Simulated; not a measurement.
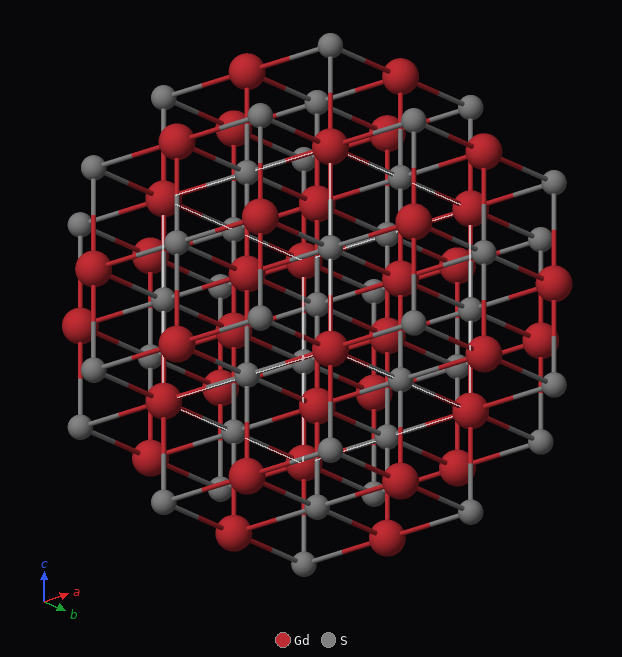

View from a general direction, drawn as a ball-and-stick model. Thin lines show the conventional unit cell, with boundary atoms drawn in all their periodic places. Periodic images bonded to atoms of the box are shown as well.

Describe the arrangement of the atoms.

The formula is GdS. It is face-centred cubic, space group Fm-3m (No. 225). Among the common structure types it is rock salt (NaCl type). Counting shared atoms by their share gives 4 Gd, 4 S, or 8 atoms. About every Gd there are six S in an octahedral arrangement. S is coordinated by six Gd in an octahedral arrangement. The bonds build a three-dimensional framework.

It goes back to a structure listed in the Materials Project. Earlier steps of the study may have refined or changed the cell and positions. It was the input of a calculation with the program.

Timing: the run behind this (2 atoms in its input) took 28 s of wall time on 3 threads of Arm Neoverse V2, with a peak memory of 0.65 GiB. The host was shared, and the program was a development build.
